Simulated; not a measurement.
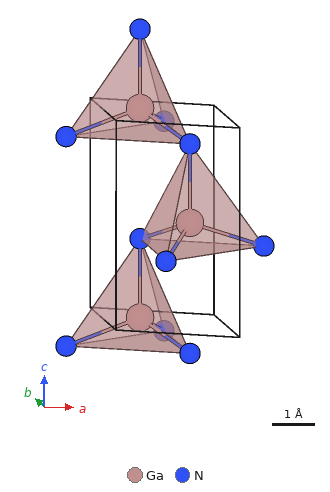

**Figure 1.** The structure as given in the input (polyhedral view of the cell of the calculation, seen slightly off an axis; polyhedra are completed across the faces of the cell).

## Phonon calculation of GaN (part 1 of 2)

- system: GaN (4 atoms in the cell)
- method: DFT PBEsol, scalar-relativistic, plane waves, PAW, no spin polarisation

The structure derives from an entry of the Crystallography Open Database. It belongs to a series of runs on one base structure; here: phonons by finite displacements.

The input:
```yaml
crystal:
  lattice:
    - [3.1826298538, 0.0, 0.0]
    - [-1.5913149269, 2.7562383042, 0.0]
    - [0.0, 0.0, 5.185375232]
  atoms:
    - { symbol: Ga, position: [0.3333333333, 0.6666666667, -0.0008090187] }
    - { symbol: Ga, position: [0.6666666667, 0.3333333333, 0.4991909813] }
    - { symbol: "N", position: [0.3333333333, 0.6666666667, 0.3758090187] }
    - { symbol: "N", position: [0.6666666667, 0.3333333333, 0.8758090187] }
basis:
  ecutwfc: 420
  ecutrho_ratio: 4
kpoints:
  mp_grid: { grid: [8, 8, 6] }
hamiltonian:
  xc: pbesol
scf:
  occupations: { method: gaussian, width: 0.05 }
output: {}
phonons:
  method: fd
  supercell: [2, 2, 2]
  qpath:
    path:
      - [[0.0, 0.0, 0.0], [0.5, 0.0, 0.0], [0.33333333, 0.33333333, 0.0], [0.0, 0.0, 0.0], [0.0, 0.0, 0.5], [0.5, 0.0, 0.5], [0.33333333, 0.33333333, 0.5], [0.0, 0.0, 0.5]]
      - [[0.5, 0.0, 0.5], [0.5, 0.0, 0.0]]
      - [[0.33333333, 0.33333333, 0.5], [0.33333333, 0.33333333, 0.0]]
    npoints: 6
  temperatures: { t_min: 0, t_max: 1000, t_step: 100 }
```

Machine: 4 threads of Intel Xeon @ 2.50GHz (Skylake/Cascade Lake), 189 GiB of memory available, shared host.

Command:
```bash
dft run input.yaml --threads 4 --pin off --max-ram 7168MiB --backend cpu --events-out ev --progress --plain --runs-dir out
```

Log:
```
Warning: phonons: the dynamical matrix that this run interpolates holds no multipole term above the dipole-dipole one, and a site of this crystal is no centre of inversion, so its interpolated transverse optical and acoustic branches and sound speeds can stay off near Gamma, and the density of states and the thermodynamics with them. What a run solves at a wave vector of phonons.qpoints, Gamma apart, where the deck admits one, is free of this, and under fd what a larger phonons.supercell samples
Engine: dft, x86_64-unknown-linux-gnu
Pseudopotentials: kind: paw
Pseudopotential: Ga, paw, valence charge 13, recommended cutoff 420 eV (normal), Ga.paw
Pseudopotential: N, paw, valence charge 5, recommended cutoff 420 eV (normal), N.paw
Functional definition: PBEsol
  exchange = pbesol_x
  correlation = pbesol_c
Crystal: 32 atoms, lattice volume = 363.892 Å³
Basis set: ecut = 420 eV, 7139 PW (Γ), exchange–correlation on 90×90×144 points (8 copies of the dense FFT grid, shifted against one another)
Bands: 160, of which v1, the nominal top of the filled ones, is band 144 counted from 1 (143 counted from 0)
Symmetry: 96 space group operations
k-points: 8 of 48 (time reversal used)
Non-local potential: Ga, projectors of the file, l = 0: 2, l = 1: 2, l = 2: 3, l = 3: 1
Non-local potential: N, projectors of the file, l = 0: 2, l = 1: 2, l = 2: 1
PAW form: soft (Blöchl's): semilocal exchange-correlation on the pseudo side does not see the compensation charge
PAW frozen core: Ga, regenerated for the run's functional, and the local potential with it (the file was generated under x = pbe(κ = 0.804, μ = 0.2195149727645171), c = pbe(β = 0.06672455060314922))
PAW frozen core: N, regenerated for the run's functional, and the local potential with it (the file was generated under x = pbe(κ = 0.804, μ = 0.2195149727645171), c = pbe(β = 0.06672455060314922))
PAW one-centre angular grid: Ga, 590 points (default); XC on 64 Gauss nodes
PAW one-centre angular grid: N, 110 points (default); XC on 64 Gauss nodes
Initial density: handed on by an earlier stage of this run
Initial wavefunctions: those handed on with the density
Functional: x = pbesol(κ = 0.804, μ = 0.12345679012345678), c = pbesol(β = 0.046)
SCF iter   1: F=—  HF=-65965.549696 eV  |F-HF|=—  |Δ(HF+E_count)|=         —  Δρ=5.48e-8  dr2=8.08e-12  ethr=1.00e-12  ⟨swp⟩=3.0  Hψ=3474  notcnv=0
preconditioner: auto → Resta (q_TF=auto, 2.624 Å⁻¹)  ε∞=5.7  [insulator: Δε(μ)=1.875 eV  Ē_g=15.300 eV  σ=0.050 eV  W_gap=1.00  n_scr=110 (ndim 8)  ℏωp=33.0 eV  f_vac=0.007  D(μ)=0.00/eV (n_scr^D=0)  ε∞_Penn≈5.7]
SCF iter   2: F=-65965.549696 eV  HF=-65965.549696 eV  |F-HF|=0.00e0  |Δ(HF+E_count)|=    0.00e0  Δρ=4.20e-8  dr2=4.11e-12  ethr=1.00e-12  ⟨swp⟩=3.0  Hψ=3593  notcnv=0
SCF 1 converged in 2 iterations: F = -65965.549696 eV  dr2 = 4.11e-12
  greatest PAW one-centre occupation: 0.995 electrons in one spin orbital (limit 2), on the Ga atom at site 29 (counted from 0), in its partial waves of l = 2
Crystal: 4 atoms, lattice volume = 45.487 Å³
Basis set: ecut = 420 eV, 893 PW (Γ), exchange–correlation on 48×48×72 points (8 copies of the dense FFT grid, shifted against one another)
Bands: 22, of which v1, the nominal top of the filled ones, is band 18 counted from 1 (17 counted from 0)
Symmetry: 12 space group operations
k-points: 40 of 384 (time reversal used)
Initial density: read from a saved state, or passed on in memory by an earlier SCF of this step, an earlier step, the calling program or the single point that the run made first
Initial wavefunctions: pseudopotential atomic-orbital guess
iter 1 solved again at ethr=2.19e-8 eV; its pass at ethr=3.10e-3 eV (dr2=7.89e-6 eV) is discarded
SCF iter   1: F=—  HF=-8245.693728 eV  |F-HF|=—  |Δ(HF+E_count)|=         —  Δρ=7.16e-7  dr2=4.98e-11  ethr=2.19e-8  ⟨swp⟩=3.0  Hψ=6123  notcnv=0
eigensolver tolerance schedule: the retry pair's looser diagonalisation over-reported the residual by 158524.32 of it (diagonalisation noise at an unbounded share of the residual, at the tolerance the schedule requests for it); recorded, not acted on — ethr = c·dr2/N_el stays at c = 1.0e-1
preconditioner: auto → Resta (q_TF=auto, 2.624 Å⁻¹)  ε∞=5.0  [insulator: Δε(μ)=1.875 eV  Ē_g=16.522 eV  σ=0.050 eV  W_gap=1.00  n_scr=22 (ndim 8)  ℏωp=33.0 eV  f_vac=0.007  D(μ)=0.00/eV (n_scr^D=0)  ε∞_Penn≈5.0]
SCF iter   2: F=-8245.693712 eV  HF=-8245.693712 eV  |F-HF|=1.82e-12  |Δ(HF+E_count)|=   1.56e-5  Δρ=3.34e-7  dr2=1.10e-11  ethr=1.00e-12  ⟨swp⟩=5.4  Hψ=3321  notcnv=0
SCF 2 converged in 2 iterations: F = -8245.693712 eV  dr2 = 1.10e-11
  greatest PAW one-centre occupation: 0.995 electrons in one spin orbital (limit 2), on the Ga atom at site 1 (counted from 0), in its partial waves of l = 2
k-points: 114 of 384 (irreducible under 2 space group operations, time reversal used)
iter 1 solved again at ethr=2.22e-8 eV; its pass at ethr=3.10e-3 eV (dr2=8.00e-6 eV) is discarded
SCF iter   1: F=—  HF=-8245.693711 eV  |F-HF|=—  |Δ(HF+E_count)|=         —  Δρ=3.37e-7  dr2=1.50e-11  ethr=2.22e-8  ⟨swp⟩=3.1  Hψ=16417  notcnv=0  defer=227
eigensolver tolerance schedule: the retry pair's looser diagonalisation over-reported the residual by 531922.24 of it (diagonalisation noise at an unbounded share of the residual, at the tolerance the schedule requests for it); recorded, not acted on — ethr = c·dr2/N_el stays at c = 1.0e-1
preconditioner: auto → Resta (q_TF=auto, 2.624 Å⁻¹)  ε∞=5.0  [insulator: Δε(μ)=1.875 eV  Ē_g=16.522 eV  n_scr=22 (ndim 8)  ℏωp=33.0 eV  f_vac=0.007  ε∞_Penn≈5.0]
SCF iter   2: F=—  HF=-8245.693712 eV  |F-HF|=—  |Δ(HF+E_count)|=   7.09e-7  Δρ=2.29e-7  dr2=9.07e-12  ethr=1.00e-12  ⟨swp⟩=5.6  Hψ=10150  notcnv=0
SCF iter   3: F=-8245.693712 eV  HF=-8245.693712 eV  |F-HF|=0.00e0  |Δ(HF+E_count)|=    0.00e0  Δρ=1.08e-7  dr2=1.26e-12  ethr=1.00e-12  ⟨swp⟩=1.0  Hψ=5472  notcnv=0
SCF 3 converged in 3 iterations: F = -8245.693712 eV  dr2 = 1.26e-12
  greatest PAW one-centre occupation: 0.995 electrons in one spin orbital (limit 2), on the Ga atom at site 0 (counted from 0), in its partial waves of l = 2
NSCF: frozen V_eff on 2 k-points
DFPT response loops at Γ: preconditioner auto → Resta (q_TF=auto, 2.624 Å⁻¹)  ε∞=5.7 (no band partly filled); β = 1.00, the filter's whole step (`scf.mixing.beta` (0.50) is not read by the response loops at its default; to damp them type it under 1.00, their step now; it binds the ground state too); Broyden in place of MSR1
── the response to a field inside a basis, on 12×12×8 k-points: an SCF that follows is theirs, and a resumed run solves both again ──
Bands: 19, of which v1, the nominal top of the filled ones, is band 18 counted from 1 (17 counted from 0)
k-points: 168 of 1152 (irreducible under 4 space group operations, time reversal used)
Initial wavefunctions: pseudopotential atomic-orbital guess (no wavefunctions were taken with the density)
Eigensolver: Dense (168 Hₖ)
SCF iter   1: F=—  HF=-8245.693859 eV  |F-HF|=—  |Δ(HF+E_count)|=         —  Δρ=5.03e-4  dr2=2.56e-5  ethr=1.00e-1
preconditioner: auto → Resta (q_TF=auto, 2.624 Å⁻¹)  ε∞=6.0  [insulator: Δε(μ)=2.194 eV  Ē_g=14.791 eV  n_scr=22 (ndim 8)  ℏωp=33.0 eV  f_vac=0.007  ε∞_Penn≈6.0]
SCF iter   2: F=—  HF=-8245.693868 eV  |F-HF|=—  |Δ(HF+E_count)|=   8.83e-6  Δρ=3.28e-4  dr2=1.67e-5  ethr=7.11e-8
SCF iter   3: F=—  HF=-8245.693870 eV  |F-HF|=—  |Δ(HF+E_count)|=   2.83e-6  Δρ=5.88e-5  dr2=4.45e-7  ethr=4.64e-8
SCF iter   4: F=-8245.693869 eV  HF=-8245.693869 eV  |F-HF|=6.71e-8  |Δ(HF+E_count)|=   1.92e-6  Δρ=1.17e-5  dr2=3.64e-8  ethr=1.24e-9
SCF 1 converged in 4 iterations: F = -8245.693869 eV  dr2 = 3.64e-8
DFPT response loops at Γ: preconditioner auto → Resta (q_TF=auto, 2.624 Å⁻¹)  ε∞=5.2 (no band partly filled); β = 1.00, the filter's whole step (`scf.mixing.beta` (0.50) is not read by the response loops at its default; to damp them type it under 1.00, their step now; it binds the ground state too); Broyden in place of MSR1
Symmetry: 2 space group operations
k-points: 17 of 48 (time reversal used)
iter 1 solved again at ethr=3.18e-9 eV; its pass at ethr=3.10e-3 eV (dr2=9.15e-6 eV) is discarded
SCF iter   1: F=—  HF=-65965.549770 eV  |F-HF|=—  |Δ(HF+E_count)|=         —  Δρ=5.72e-5  dr2=1.42e-5  ethr=3.18e-9  ⟨swp⟩=3.0  Hψ=11307  notcnv=0  defer=20
SCF iter   2: F=—  HF=-65965.549641 eV  |F-HF|=—  |Δ(HF+E_count)|=   1.29e-4  Δρ=3.27e-5  dr2=4.41e-6  ethr=3.18e-9  ⟨swp⟩=2.0  Hψ=3349  notcnv=0  defer=20
SCF iter   3: F=—  HF=-65965.549640 eV  |F-HF|=—  |Δ(HF+E_count)|=   1.27e-6  Δρ=9.11e-6  dr2=2.61e-7  ethr=1.53e-9  ⟨swp⟩=2.0  Hψ=4840  notcnv=0  defer=20
SCF iter   4: F=—  HF=-65965.549640 eV  |F-HF|=—  |Δ(HF+E_count)|=   1.25e-7  Δρ=2.67e-6  dr2=2.25e-8  ethr=9.05e-11  ⟨swp⟩=2.0  Hψ=4973  notcnv=0  defer=20
SCF iter   5: F=—  HF=-65965.549640 eV  |F-HF|=—  |Δ(HF+E_count)|=  5.24e-10  Δρ=1.11e-6  dr2=4.16e-9  ethr=7.80e-12  ⟨swp⟩=2.0  Hψ=4806  notcnv=0  defer=20
SCF iter   6: F=—  HF=-65965.549640 eV  |F-HF|=—  |Δ(HF+E_count)|=  6.26e-10  Δρ=3.42e-7  dr2=3.74e-10  ethr=1.44e-12  ⟨swp⟩=2.0  Hψ=4975  notcnv=0  defer=20
SCF iter   7: F=—  HF=-65965.549640 eV  |F-HF|=—  |Δ(HF+E_count)|=  1.16e-10  Δρ=1.15e-7  dr2=4.87e-11  ethr=1.00e-12  ⟨swp⟩=1.0  Hψ=2539  notcnv=0  defer=20
SCF iter   8: F=—  HF=-65965.549640 eV  |F-HF|=—  |Δ(HF+E_count)|=    0.00e0  Δρ=5.56e-8  dr2=1.18e-11  ethr=1.00e-12  ⟨swp⟩=1.0  Hψ=2539  notcnv=0  defer=20
SCF iter   9: F=-65965.549640 eV  HF=-65965.549640 eV  |F-HF|=1.46e-11  |Δ(HF+E_count)|=  1.46e-11  Δρ=1.55e-8  dr2=7.72e-13  ethr=1.00e-12  ⟨swp⟩=5.0  Hψ=10676  notcnv=0
SCF 2 converged in 9 iterations: F = -65965.549640 eV  dr2 = 7.72e-13
  greatest PAW one-centre occupation: 0.995 electrons in one spin orbital (limit 2), on the Ga atom at site 9 (counted from 0), in its partial waves of l = 2
iter 1 solved again at ethr=1.00e-12 eV; its pass at ethr=3.10e-3 eV (dr2=6.45e-10 eV) is discarded
SCF iter   1: F=—  HF=-65965.549765 eV  |F-HF|=—  |Δ(HF+E_count)|=         —  Δρ=8.37e-7  dr2=6.80e-10  ethr=1.00e-12  ⟨swp⟩=2.9  Hψ=10946  notcnv=0  defer=11
SCF iter   2: F=—  HF=-65965.549640 eV  |F-HF|=—  |Δ(HF+E_count)|=   1.26e-4  Δρ=3.96e-7  dr2=1.80e-10  ethr=1.00e-12  ⟨swp⟩=2.2  Hψ=4991  notcnv=0  defer=11
SCF iter   3: F=—  HF=-65965.549640 eV  |F-HF|=—  |Δ(HF+E_count)|=  1.46e-11  Δρ=2.57e-7  dr2=7.20e-11  ethr=1.00e-12  ⟨swp⟩=1.0  Hψ=2539  notcnv=0  defer=11
SCF iter   4: F=—  HF=-65965.549640 eV  |F-HF|=—  |Δ(HF+E_count)|=  1.46e-11  Δρ=5.15e-8  dr2=8.61e-12  ethr=1.00e-12  ⟨swp⟩=1.0  Hψ=2539  notcnv=0  defer=11
SCF iter   5: F=-65965.549640 eV  HF=-65965.549640 eV  |F-HF|=0.00e0  |Δ(HF+E_count)|=    0.00e0  Δρ=2.33e-8  dr2=9.60e-13  ethr=1.00e-12  ⟨swp⟩=5.0  Hψ=11983  notcnv=0
SCF 3 converged in 5 iterations: F = -65965.549640 eV  dr2 = 9.60e-13
iter 1 solved again at ethr=5.01e-9 eV; its pass at ethr=3.10e-3 eV (dr2=1.44e-5 eV) is discarded
SCF iter   1: F=—  HF=-65965.549771 eV  |F-HF|=—  |Δ(HF+E_count)|=         —  Δρ=1.24e-4  dr2=2.08e-5  ethr=5.01e-9  ⟨swp⟩=2.2  Hψ=10557  notcnv=0  defer=18
SCF iter   2: F=—  HF=-65965.549640 eV  |F-HF|=—  |Δ(HF+E_count)|=   1.31e-4  Δρ=5.86e-5  dr2=4.50e-6  ethr=5.01e-9  ⟨swp⟩=2.0  Hψ=4533  notcnv=0  defer=18
SCF iter   3: F=—  HF=-65965.549639 eV  |F-HF|=—  |Δ(HF+E_count)|=   7.19e-7  Δρ=1.45e-5  dr2=6.00e-7  ethr=1.56e-9  ⟨swp⟩=2.0  Hψ=4819  notcnv=0  defer=18
SCF iter   4: F=—  HF=-65965.549639 eV  |F-HF|=—  |Δ(HF+E_count)|=   2.06e-8  Δρ=3.74e-6  dr2=1.12e-7  ethr=2.08e-10  ⟨swp⟩=2.0  Hψ=4983  notcnv=0  defer=18
SCF iter   5: F=—  HF=-65965.549639 eV  |F-HF|=—  |Δ(HF+E_count)|=   8.34e-9  Δρ=1.70e-6  dr2=1.52e-8  ethr=3.88e-11  ⟨swp⟩=2.0  Hψ=4863  notcnv=0  defer=18
SCF iter   6: F=—  HF=-65965.549639 eV  |F-HF|=—  |Δ(HF+E_count)|=   8.09e-9  Δρ=5.66e-7  dr2=1.56e-9  ethr=5.28e-12  ⟨swp⟩=2.0  Hψ=4963  notcnv=0  defer=18
SCF iter   7: F=—  HF=-65965.549639 eV  |F-HF|=—  |Δ(HF+E_count)|=  4.51e-10  Δρ=2.53e-7  dr2=2.52e-10  ethr=1.00e-12  ⟨swp⟩=2.0  Hψ=4715  notcnv=0  defer=18
SCF iter   8: F=—  HF=-65965.549639 eV  |F-HF|=—  |Δ(HF+E_count)|=  1.46e-11  Δρ=9.99e-8  dr2=4.13e-11  ethr=1.00e-12  ⟨swp⟩=1.1  Hψ=2540  notcnv=0  defer=18
SCF iter   9: F=-65965.549639 eV  HF=-65965.549639 eV  |F-HF|=0.00e0  |Δ(HF+E_count)|=    0.00e0  Δρ=2.76e-8  dr2=3.22e-12  ethr=1.00e-12  ⟨swp⟩=4.0  Hψ=11129  notcnv=0
SCF 4 converged in 9 iterations: F = -65965.549639 eV  dr2 = 3.22e-12
iter 1 solved again at ethr=1.03e-12 eV; its pass at ethr=3.10e-3 eV (dr2=2.96e-9 eV) is discarded
SCF iter   1: F=—  HF=-65965.549765 eV  |F-HF|=—  |Δ(HF+E_count)|=         —  Δρ=1.85e-6  dr2=2.89e-9  ethr=1.03e-12  ⟨swp⟩=2.3  Hψ=10602  notcnv=0  defer=9
SCF iter   2: F=—  HF=-65965.549639 eV  |F-HF|=—  |Δ(HF+E_count)|=   1.26e-4  Δρ=8.16e-7  dr2=4.94e-10  ethr=1.00e-12  ⟨swp⟩=2.7  Hψ=5000  notcnv=0  defer=9
SCF iter   3: F=—  HF=-65965.549639 eV  |F-HF|=—  |Δ(HF+E_count)|=  4.37e-11  Δρ=3.90e-7  dr2=1.18e-10  ethr=1.00e-12  ⟨swp⟩=1.0  Hψ=2539  notcnv=0  defer=9
SCF iter   4: F=—  HF=-65965.549639 eV  |F-HF|=—  |Δ(HF+E_count)|=  1.46e-11  Δρ=5.19e-8  dr2=4.79e-12  ethr=1.00e-12  ⟨swp⟩=4.8  Hψ=12810  notcnv=0
SCF iter   5: F=-65965.549639 eV  HF=-65965.549639 eV  |F-HF|=0.00e0  |Δ(HF+E_count)|=  1.46e-11  Δρ=2.00e-8  dr2=7.92e-13  ethr=1.00e-12  ⟨swp⟩=5.0  Hψ=11734  notcnv=0
SCF 5 converged in 5 iterations: F = -65965.549639 eV  dr2 = 7.92e-13
  greatest PAW one-centre occupation: 0.995 electrons in one spin orbital (limit 2), on the Ga atom at site 16 (counted from 0), in its partial waves of l = 2
SCF converged after 2 iterations
Free energy (F): -65965.549696 eV
Harris-Foulkes:  -65965.549696 eV  (|F-HF|=0.00e0)
Internal energy: -65965.549696 eV  (E = F + TS)
E sigma→0 (E₀):  -65965.549696 eV
Fermi energy:    10.561486 eV
--- Per-component energies (eV) ---
  E_band       = -105.056614
  E_kinetic    = 3948.329035
  E_local      = -31179.086155  (includes V_loc(G=0)·N_el)
  E_nonlocal   = 7608.524184
  E_hartree    = 14327.350076
  E_xc         = -2043.286633
  E_vxc        = -2142.157000  (∫ρ·V_xc dr)
  E_paw        = -33216.546922  (= ΣΔE_a)
  E_vpaw       = -6995.367924  (= ΣTr[D̂ρ^β])
  E_aug_tail   = 0.000889  (compensation charges beyond the density's cutoff)
  E_ewald      = -25425.091395
  E_core_change = 14.257226  (= ΣΔE_core)
  E_smearing   = -0.000000  (= −TS)
  E_closure    = 0.000000  (closes the sum)
  Σ components = -65965.549696   (vs F -65965.549696, Δ=0.00e0)
```

Time and hardware: the PBEsol phonon run behind this took 4.8 min (wall time) on 4 threads of Intel Xeon at 2.5 GHz (Skylake/Cascade Lake). The machine was shared, and the program was a development build.
